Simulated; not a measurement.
Geometry relaxation, with input and output: GaN (part 1 of 2)

- system: GaN (P1, 4 atoms in the cell)
- method: DFT r2SCAN, scalar-relativistic, plane waves, PAW, no spin polarisation

The structure derives from an entry of the Crystallography Open Database. It belongs to a series of runs on one base structure; here: cell sheared at random, sigma 0.1, atoms nudged by 0.01 A; relaxed back. Figures and captions count atoms from 1; the log counts them from 0 in places.

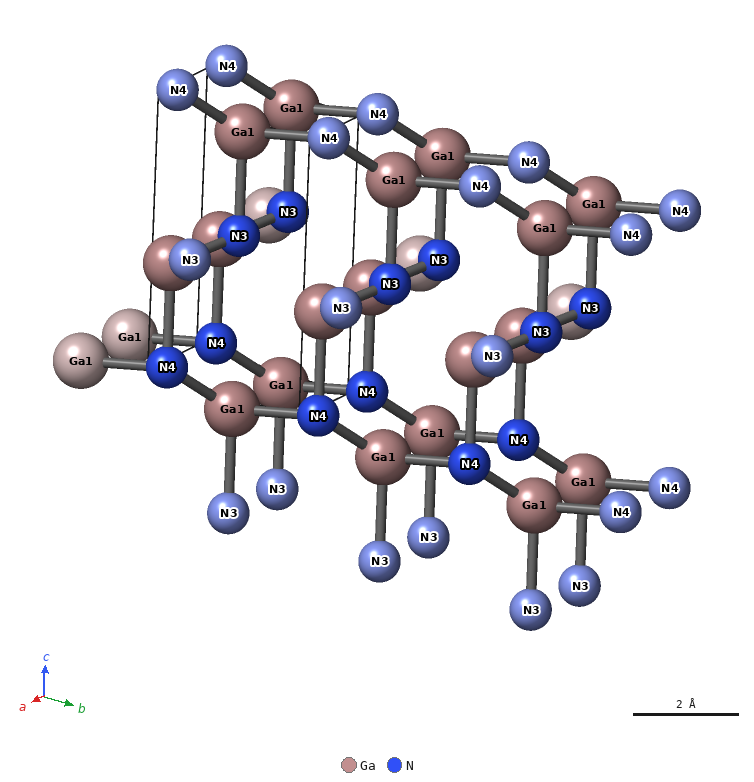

Figure 1. The input geometry (ball-and-stick view of the cell of the calculation, set on other vectors, repeated 2 × 3 × 1, seen slightly off an axis; neighbours outside the cell are drawn fainter; atoms are numbered from 1 in the order of the input). An atom can appear more than once, as a periodic image. Near neighbours in the periodic cell (some may lie outside the picture): Ga has 3 N at 1.69 to 1.99 Å; N has 3 Ga at 1.69 to 1.99 Å.

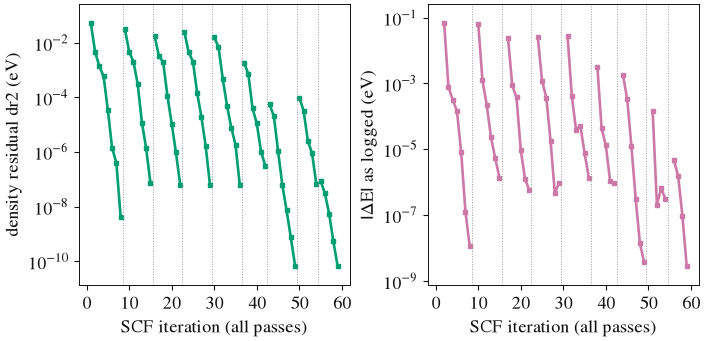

Figure 2. Convergence of the self-consistent field: density residual dr2 and size of the energy change against the SCF iteration. The dotted lines part the SCF passes of the relaxation: geometry steps, rejected trials and re-solves on a re-selected basis. The 9 passes take 5 to 8 iterations each, 59 in all.

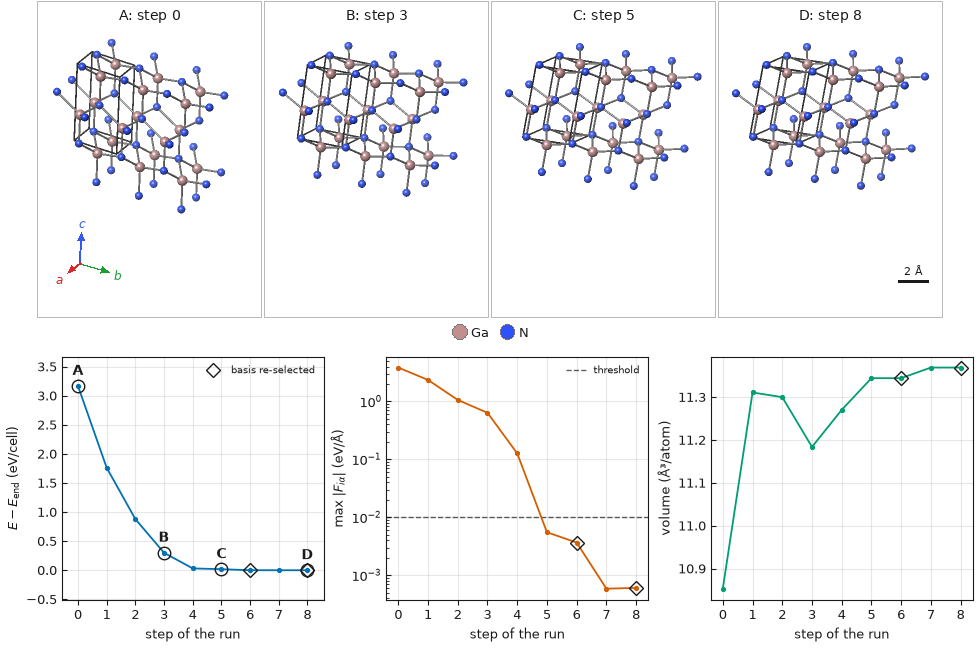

Figure 3. Frames of the relaxation (ball-and-stick view of the reduced cell, repeated 2 × 3 × 1, with bonded neighbours outside it, seen slightly off an axis) above the curves, on which the letters mark them (the first geometry is step 0 here and step 1 in the log).

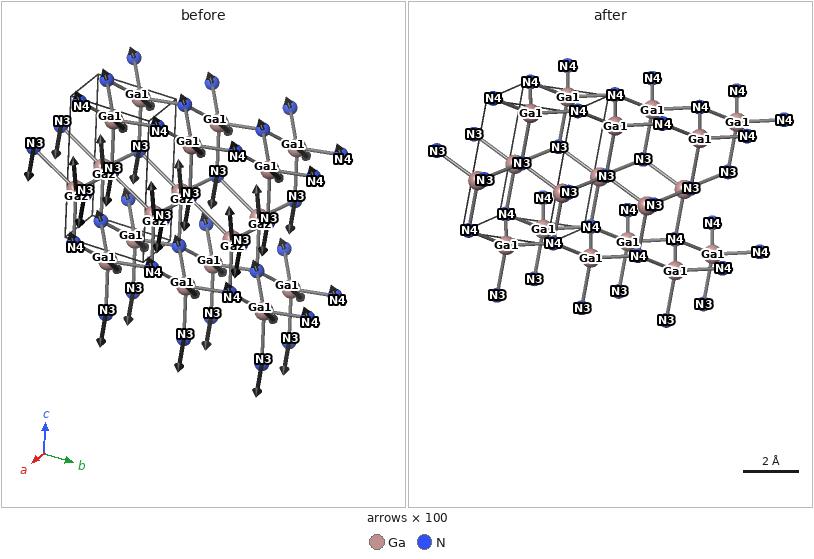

Figure 4. Before (left) and after (right) the relaxation, at one scale (ball-and-stick view of the reduced cell, repeated 2 × 3 × 1, with bonded neighbours outside it, seen slightly off an axis). The black arrows give the displacements (without the part carried along by the change of the cell), magnified 100 times. The largest move relative to the cell is that of N3, 0.015 Å. By element the largest moves are N 0.015 Å, Ga 0.013 Å. The volume changes by +4.8 %, with a 2.989 → 3.183 Å (+6.5 %), b 3.029 → 3.183 Å (+5.1 %), c 5.301 → 5.183 Å (−2.2 %), α 105.6° → 90.0°, β 97.0° → 90.0°, γ 106.1° → 120.0°. Among the contacts that change: Ga2–N3 2.315 → 1.946 Å, Ga1–N4 2.228 → 1.946 Å, Ga1–N3 1.990 → 1.953 Å. Among the angles that change: Ga1–N4–Ga2 89.4° → 109.2°, N3–Ga1–N4 89.6° → 109.2°, N3–Ga2–N4 125.5° → 109.2°. The space group (tolerance 0.01 Å) goes from P1 (No. 1) to P6_3mc (No. 186). The energy falls by 3.167 eV per cell of the calculation in 6 geometry steps. Largest force component: 3.8 eV/Å at the start, 0.0006 eV/Å at the end. Pressure: 22.56 GPa at the start and 0.04 GPa at the end. 1 further SCF at an unchanged geometry re-selected the plane-wave basis for the new cell. The energy change given includes the shifts at the re-selections in mid-walk, which come without any move. A last SCF at the same geometry on a re-selected plane-wave basis shifts the energy by −0.1 meV per cell of the calculation. (Atoms are counted from 1 in the order of the input.)

These pictures come from the run below.

### Input
```yaml
crystal:
  lattice:
    - [3.5732179784, -0.0089046896, 0.565214112]
    - [-1.7943206767, 2.406145768, -0.4043879873]
    - [0.9204370559, -0.2289969812, 5.2157459098]
  atoms:
    - { symbol: Ga, position: [0.3360800738, 0.6700782562, 0.9979520707] }
    - { symbol: Ga, position: [0.6673306756, 0.3326945116, 0.5014932324] }
    - { symbol: "N", position: [0.3290120191, 0.6640609973, 0.3740147505] }
    - { symbol: "N", position: [0.6675772315, 0.3331662349, 0.8765399465] }
basis:
  ecutwfc: 500
kpoints:
  mp_grid: { grid: [12, 12, 4] }
hamiltonian:
  xc: r2scan
scf:
  occupations: { method: gaussian, width: 0.05 }
output:
  forces: true
  stress: true
  eigenvalues: true
relax:
  adjacent_minimum: "off"
  f_tol: 0.01
  max_steps: 80
  cell: { stress_tol: 0.1 }
```

Launch command:
```bash
dft run input.yaml --threads 2 --pin off --max-ram 5120MiB --backend cpu --events-out ev --progress --plain --runs-dir out
```

### Log
```
Engine: dft, x86_64-unknown-linux-gnu
Pseudopotentials: kind: paw
Pseudopotential: Ga, paw, valence charge 13, recommended cutoff 500 eV (meta_gga), Ga.paw
Pseudopotential: N, paw, valence charge 5, recommended cutoff 500 eV (meta_gga), N.paw
Functional definition: r2SCAN
  parameter k0 = 0.174
  parameter k1 = 0.065
  parameter a1 = 4.9479
  exchange = r2scan_x(k0 = k0, k1 = k1, a1 = a1)
  correlation = r2scan_c
Crystal: 4 atoms, lattice volume = 43.413 Å³
Basis set: ecut = 500 eV, 1123 PW (Γ), exchange–correlation on 108×96×160 points (64 copies of the dense FFT grid, shifted against one another)
Bands: 22, of which v1, the nominal top of the filled ones, is band 18 counted from 1 (17 counted from 0)
Symmetry: 1 space group operations
Space group: P1 (ITA 1), of the structure as read, at distance tolerance 3.5e-5 Å
k-points: 292 of 576 (time reversal used)
Non-local potential: Ga, projectors of the file, l = 0: 2, l = 1: 2, l = 2: 3, l = 3: 1
Non-local potential: N, projectors of the file, l = 0: 2, l = 1: 2, l = 2: 1
PAW form: soft (Blöchl's): semilocal exchange-correlation on the pseudo side does not see the compensation charge
PAW frozen core: Ga, regenerated for the run's functional (the file was generated under x = pbe(κ = 0.804, μ = 0.2195149727645171), c = pbe(β = 0.06672455060314922))
PAW frozen core: N, regenerated for the run's functional (the file was generated under x = pbe(κ = 0.804, μ = 0.2195149727645171), c = pbe(β = 0.06672455060314922))
PAW one-centre angular grid: Ga, 590 points (default); XC on 160 Gauss nodes
PAW one-centre angular grid: N, 302 points (default); XC on 160 Gauss nodes
Initial density: superposition of atomic densities (neutral atoms: chi_scale 0, normalization atom), corrected by the library's trained network
Initial wavefunctions: pseudopotential atomic-orbital guess
Functional: x = r2scan, c = r2scan; τ floored in thin density (d = 2e-4 eV/Å³)
SCF iter   1: F=—  HF=-8349.538967 eV  |F-HF|=—  |Δ(HF+E_count)|=         —  Δρ=1.41e-2  dr2=5.21e-2  dr2_τ=2.46e-1  ethr=1.77e-3  ⟨swp⟩=5.5  Hψ=27799  notcnv=0
preconditioner: auto → none  [insulator: Δε(μ)=0.286 eV  Ē_g=17.222 eV  σ=0.050 eV  W_gap=1.00  n_scr=14 (ndim 8)  ℏωp=33.8 eV  f_vac=0.000  D(μ)=0.00/eV (n_scr^D=0)  ε∞_Penn≈4.9]
SCF iter   2: F=—  HF=-8349.606237 eV  |F-HF|=—  |Δ(HF+E_count)|=   6.73e-2  Δρ=5.10e-3  dr2=4.61e-3  dr2_τ=4.67e-4  ethr=1.45e-4  ⟨swp⟩=2.2  Hψ=15230  notcnv=0
SCF iter   3: F=—  HF=-8349.607027 eV  |F-HF|=—  |Δ(HF+E_count)|=   7.90e-4  Δρ=2.99e-3  dr2=1.39e-3  dr2_τ=5.45e-5  ethr=1.28e-5  ⟨swp⟩=2.0  Hψ=10030  notcnv=0
SCF iter   4: F=—  HF=-8349.607345 eV  |F-HF|=—  |Δ(HF+E_count)|=   3.18e-4  Δρ=1.04e-3  dr2=5.87e-4  dr2_τ=8.45e-5  ethr=3.85e-6  ⟨swp⟩=2.4  Hψ=11518  notcnv=0
SCF iter   5: F=—  HF=-8349.607199 eV  |F-HF|=—  |Δ(HF+E_count)|=   1.46e-4  Δρ=2.57e-4  dr2=3.41e-5  dr2_τ=4.38e-6  ethr=1.63e-6  ⟨swp⟩=2.1  Hψ=10477  notcnv=0
SCF iter   6: F=—  HF=-8349.607190 eV  |F-HF|=—  |Δ(HF+E_count)|=   8.09e-6  Δρ=6.70e-5  dr2=1.39e-6  dr2_τ=1.97e-7  ethr=9.46e-8  ⟨swp⟩=2.1  Hψ=8169  notcnv=0
SCF iter   7: F=—  HF=-8349.607191 eV  |F-HF|=—  |Δ(HF+E_count)|=   1.27e-7  Δρ=3.45e-5  dr2=4.02e-7  dr2_τ=2.60e-8  ethr=3.85e-9  ⟨swp⟩=2.1  Hψ=11549  notcnv=0
SCF iter   8: F=-8349.607191 eV  HF=-8349.607191 eV  |F-HF|=6.42e-10  |Δ(HF+E_count)|=   1.14e-8  Δρ=4.68e-6  dr2=4.30e-9  dr2_τ=9.84e-10  ethr=2.78e-10  ⟨swp⟩=3.0  Hψ=26330  notcnv=0
SCF 1 converged in 8 iterations: F = -8349.607191 eV  dr2 = 4.30e-9
  greatest PAW one-centre occupation: 0.995 electrons in one spin orbital (limit 2), on the Ga atom at site 1 (counted from 0), in its partial waves of l = 2
relax step   1: F+E_penalty+E_count = -8349.60719059 eV  Δ(F+E_penalty+E_count) = +0.000e0 eV  max|allowed force component| = 3.843e0 eV/Å  Δτ_max = 0.0000 Å  P = +22.562 GPa  Ω = 43.413 Å³  (8 SCF iters, dr2 threshold 1.00e-7 eV, accepted)
Crystal: 4 atoms, lattice volume = 45.243 Å³
Basis set: ecut = 500 eV, 1155 PW (Γ), exchange–correlation on 108×96×160 points (64 copies of the dense FFT grid, shifted against one another)
Initial density: handed on by an earlier stage of this run
Initial wavefunctions: those handed on with the density
iter 1 solved again at ethr=8.93e-5 eV; its pass at ethr=3.10e-3 eV (dr2=3.21e-2 eV) is discarded
SCF iter   1: F=—  HF=-8350.944947 eV  |F-HF|=—  |Δ(HF+E_count)|=         —  Δρ=1.09e-2  dr2=3.19e-2  dr2_τ=7.91e-2  ethr=8.93e-5  ⟨swp⟩=2.0  Hψ=49308  notcnv=0
preconditioner: auto → none  [insulator: Δε(μ)=0.949 eV  Ē_g=17.115 eV  σ=0.050 eV  W_gap=1.00  n_scr=14 (ndim 8)  ℏωp=33.1 eV  f_vac=0.004  D(μ)=0.00/eV (n_scr^D=0)  ε∞_Penn≈4.7]
SCF iter   2: F=—  HF=-8351.010712 eV  |F-HF|=—  |Δ(HF+E_count)|=   6.58e-2  Δρ=4.80e-3  dr2=4.74e-3  dr2_τ=3.67e-4  ethr=8.86e-5  ⟨swp⟩=2.9  Hψ=13412  notcnv=0
SCF iter   3: F=—  HF=-8351.011938 eV  |F-HF|=—  |Δ(HF+E_count)|=   1.23e-3  Δρ=2.17e-3  dr2=2.05e-3  dr2_τ=2.73e-4  ethr=1.32e-5  ⟨swp⟩=2.0  Hψ=12828  notcnv=0
SCF iter   4: F=—  HF=-8351.011714 eV  |F-HF|=—  |Δ(HF+E_count)|=   2.24e-4  Δρ=8.64e-4  dr2=3.20e-4  dr2_τ=4.26e-5  ethr=5.70e-6  ⟨swp⟩=2.3  Hψ=11814  notcnv=0
SCF iter   5: F=—  HF=-8351.011691 eV  |F-HF|=—  |Δ(HF+E_count)|=   2.34e-5  Δρ=2.30e-4  dr2=1.20e-5  dr2_τ=7.36e-7  ethr=8.88e-7  ⟨swp⟩=2.2  Hψ=8742  notcnv=0
SCF iter   6: F=—  HF=-8351.011696 eV  |F-HF|=—  |Δ(HF+E_count)|=   5.32e-6  Δρ=9.09e-5  dr2=1.36e-6  dr2_τ=7.42e-8  ethr=3.34e-8  ⟨swp⟩=2.0  Hψ=11656  notcnv=0
SCF iter   7: F=-8351.011697 eV  HF=-8351.011697 eV  |F-HF|=2.09e-8  |Δ(HF+E_count)|=   1.37e-6  Δρ=1.98e-5  dr2=7.51e-8  dr2_τ=6.18e-9  ethr=1.11e-9  ⟨swp⟩=8.1  Hψ=39688  notcnv=0
SCF 2 converged in 7 iterations: F = -8351.011697 eV  dr2 = 7.51e-8
relax step   2: F+E_penalty+E_count = -8351.01169726 eV  Δ(F+E_penalty+E_count) = -1.405e0 eV  max|allowed force component| = 2.348e0 eV/Å  Δτ_max = 0.0323 Å  P = +8.924 GPa  Ω = 45.243 Å³  energy of the carried Pulay correction = -1.214e-3 eV  (7 SCF iters, dr2 threshold 4.00e-7 eV, accepted)
Crystal: 4 atoms, lattice volume = 45.200 Å³
iter 1 solved again at ethr=4.98e-5 eV; its pass at ethr=3.10e-3 eV (dr2=1.79e-2 eV) is discarded
SCF iter   1: F=—  HF=-8351.869758 eV  |F-HF|=—  |Δ(HF+E_count)|=         —  Δρ=7.74e-3  dr2=1.74e-2  dr2_τ=4.89e-2  ethr=4.98e-5  ⟨swp⟩=2.0  Hψ=50502  notcnv=0
preconditioner: auto → none  [insulator: Δε(μ)=1.460 eV  Ē_g=17.313 eV  σ=0.050 eV  W_gap=1.00  n_scr=14 (ndim 8)  ℏωp=33.1 eV  f_vac=0.003  D(μ)=0.00/eV (n_scr^D=0)  ε∞_Penn≈4.7]
SCF iter   2: F=—  HF=-8351.894294 eV  |F-HF|=—  |Δ(HF+E_count)|=   2.45e-2  Δρ=3.75e-3  dr2=3.26e-3  dr2_τ=1.65e-4  ethr=4.84e-5  ⟨swp⟩=3.1  Hψ=14038  notcnv=0
SCF iter   3: F=—  HF=-8351.895166 eV  |F-HF|=—  |Δ(HF+E_count)|=   8.72e-4  Δρ=1.99e-3  dr2=1.93e-3  dr2_τ=2.39e-4  ethr=9.07e-6  ⟨swp⟩=3.2  Hψ=15111  notcnv=0
SCF iter   4: F=—  HF=-8351.894791 eV  |F-HF|=—  |Δ(HF+E_count)|=   3.75e-4  Δρ=5.40e-4  dr2=1.13e-4  dr2_τ=1.55e-5  ethr=5.36e-6  ⟨swp⟩=2.0  Hψ=8729  notcnv=0
SCF iter   5: F=—  HF=-8351.894801 eV  |F-HF|=—  |Δ(HF+E_count)|=   9.56e-6  Δρ=1.86e-4  dr2=1.09e-5  dr2_τ=1.23e-6  ethr=3.13e-7  ⟨swp⟩=2.3  Hψ=12159  notcnv=0
SCF iter   6: F=—  HF=-8351.894802 eV  |F-HF|=—  |Δ(HF+E_count)|=   1.25e-6  Δρ=7.20e-5  dr2=9.65e-7  dr2_τ=9.67e-8  ethr=3.02e-8  ⟨swp⟩=3.0  Hψ=12924  notcnv=0
SCF iter   7: F=-8351.894802 eV  HF=-8351.894802 eV  |F-HF|=3.20e-8  |Δ(HF+E_count)|=   5.72e-7  Δρ=1.76e-5  dr2=6.28e-8  dr2_τ=5.05e-9  ethr=1.11e-9  ⟨swp⟩=8.1  Hψ=40591  notcnv=0
SCF 3 converged in 7 iterations: F = -8351.894802 eV  dr2 = 6.28e-8
relax step   3: F+E_penalty+E_count = -8351.89480232 eV  Δ(F+E_penalty+E_count) = -8.831e-1 eV  max|allowed force component| = 1.061e0 eV/Å  Δτ_max = 0.0194 Å  P = +3.924 GPa  Ω = 45.200 Å³  energy of the carried Pulay correction = -1.185e-3 eV  (7 SCF iters, dr2 threshold 4.00e-7 eV, accepted)
Crystal: 4 atoms, lattice volume = 44.735 Å³
Basis set: ecut = 500 eV, 1139 PW (Γ), exchange–correlation on 108×96×160 points (64 copies of the dense FFT grid, shifted against one another)
iter 1 solved again at ethr=6.45e-5 eV; its pass at ethr=3.10e-3 eV (dr2=2.32e-2 eV) is discarded
SCF iter   1: F=—  HF=-8352.447108 eV  |F-HF|=—  |Δ(HF+E_count)|=         —  Δρ=9.13e-3  dr2=2.40e-2  dr2_τ=6.77e-2  ethr=6.45e-5  ⟨swp⟩=2.7  Hψ=55566  notcnv=0
preconditioner: auto → none  [insulator: Δε(μ)=2.012 eV  Ē_g=17.556 eV  σ=0.050 eV  W_gap=1.00  n_scr=14 (ndim 8)  ℏωp=33.3 eV  f_vac=0.005  D(μ)=0.00/eV (n_scr^D=0)  ε∞_Penn≈4.6]
SCF iter   2: F=—  HF=-8352.473349 eV  |F-HF|=—  |Δ(HF+E_count)|=   2.62e-2  Δρ=4.48e-3  dr2=4.45e-3  dr2_τ=3.11e-4  ethr=6.45e-5  ⟨swp⟩=3.1  Hψ=14240  notcnv=0
SCF iter   3: F=—  HF=-8352.474544 eV  |F-HF|=—  |Δ(HF+E_count)|=   1.20e-3  Δρ=2.10e-3  dr2=2.06e-3  dr2_τ=2.81e-4  ethr=1.23e-5  ⟨swp⟩=3.1  Hψ=15607  notcnv=0
SCF iter   4: F=—  HF=-8352.474172 eV  |F-HF|=—  |Δ(HF+E_count)|=   3.72e-4  Δρ=6.12e-4  dr2=1.40e-4  dr2_τ=2.11e-5  ethr=5.71e-6  ⟨swp⟩=3.0  Hψ=13591  notcnv=0
SCF iter   5: F=—  HF=-8352.474190 eV  |F-HF|=—  |Δ(HF+E_count)|=   1.81e-5  Δρ=2.54e-4  dr2=1.88e-5  dr2_τ=2.60e-6  ethr=3.90e-7  ⟨swp⟩=3.0  Hψ=13279  notcnv=0
SCF iter   6: F=—  HF=-8352.474190 eV  |F-HF|=—  |Δ(HF+E_count)|=   4.72e-7  Δρ=8.95e-5  dr2=1.60e-6  dr2_τ=1.62e-7  ethr=5.21e-8  ⟨swp⟩=2.8  Hψ=15309  notcnv=0
SCF iter   7: F=-8352.474191 eV  HF=-8352.474191 eV  |F-HF|=1.45e-8  |Δ(HF+E_count)|=   9.36e-7  Δρ=1.85e-5  dr2=6.20e-8  dr2_τ=4.72e-9  ethr=1.11e-9  ⟨swp⟩=8.6  Hψ=37728  notcnv=0
SCF 4 converged in 7 iterations: F = -8352.474191 eV  dr2 = 6.20e-8
relax step   4: F+E_penalty+E_count = -8352.47419075 eV  Δ(F+E_penalty+E_count) = -5.794e-1 eV  max|allowed force component| = 6.364e-1 eV/Å  Δτ_max = 0.0410 Å  P = +3.673 GPa  Ω = 44.735 Å³  energy of the carried Pulay correction = -8.818e-4 eV  (7 SCF iters, dr2 threshold 4.00e-7 eV, accepted)
Crystal: 4 atoms, lattice volume = 45.081 Å³
Basis set: ecut = 500 eV, 1125 PW (Γ), exchange–correlation on 108×96×160 points (64 copies of the dense FFT grid, shifted against one another)
iter 1 solved again at ethr=4.07e-5 eV; its pass at ethr=3.10e-3 eV (dr2=1.47e-2 eV) is discarded
```

Time and hardware: the r2SCAN cell relaxation behind this (4 atoms in its input) needed 4.3 min of wall time on 2 threads of virtual AMD Turin (Zen 5), with a peak memory of 0.82 GiB. The host was shared with other jobs. The program was a development build.
